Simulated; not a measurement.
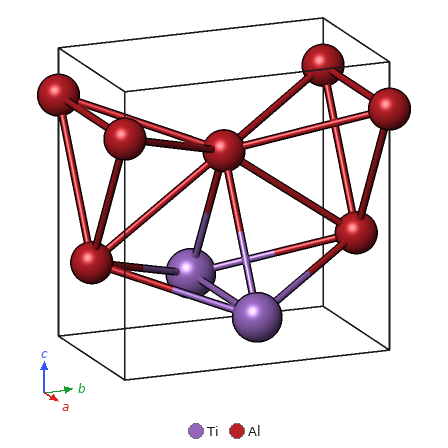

System: TiAl₃, space group Pmm2 (No. 25). The picture shows the conventional cell.

The given structure:
```
CELL_PARAMETERS angstrom
2.83968 0.00000 0.00000
0.00000 4.68126 0.00000
0.00000 0.00000 4.90074
ATOMIC_POSITIONS crystal
Ti 0.00000 0.50000 0.16592
Al 0.00000 0.00000 0.83590
Al 0.50000 0.00000 0.33091
Al 0.50000 0.50000 0.66727
```

How it was computed, with an electronic-structure code: all-electron LAPW DFT, no spin polarisation; energies at scaled volumes of the given cell, shape and fractions fixed, counted from the fit's minimum, third-order Birch-Murnaghan fit. Level: PBEsol.

- k mesh: 9×6×6
- occupations: Fermi–Dirac
- smearing width: 0.05 eV
- potentials: all electron LAPW, scalar relativistic
- program settings: basis error eV/atom 0.001

What does the calculation give for the energy and pressure against volume? The volume takes the values 15.31, 15.64, 15.96, 16.29, 16.61, 16.94, 17.26 Å³/atom.

A third-order Birch–Murnaghan fit gives V0 = 15.89 Å³/atom, B0 = 104 GPa and B′ = 4.1. The energy is 7.44 meV/atom at volume 15.31 Å³/atom and 33.37 meV/atom at 17.26 Å³/atom; the lowest computed point is at volume 15.96 Å³/atom (0.09 meV/atom), in a single well. The pressure falls from 4.21 GPa at volume 15.31 Å³/atom to −7.27 GPa at 17.26 Å³/atom, and changes sign near 15.90 Å³/atom.

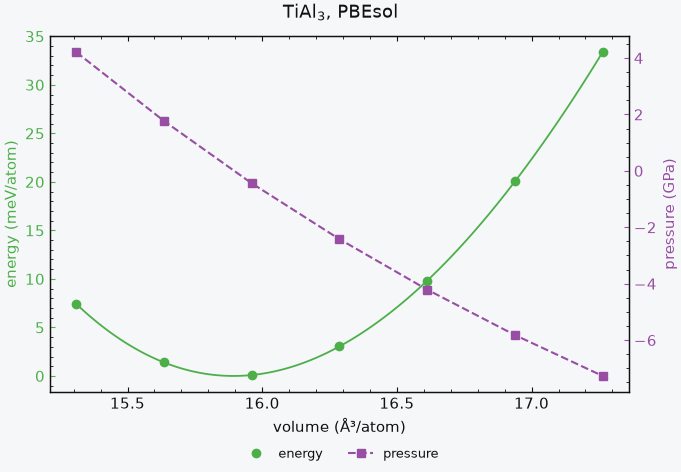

Keep in mind: the atomic fractions, and in a volume scan the shape, are frozen while scaling, which makes layered, chain and framework solids too stiff.

Cost: the PBEsol equation of state behind this (4 atoms in its input) took 3.8 min on 2 threads of Arm Neoverse V2. The host was shared, so the time is rough. The program was a development build.
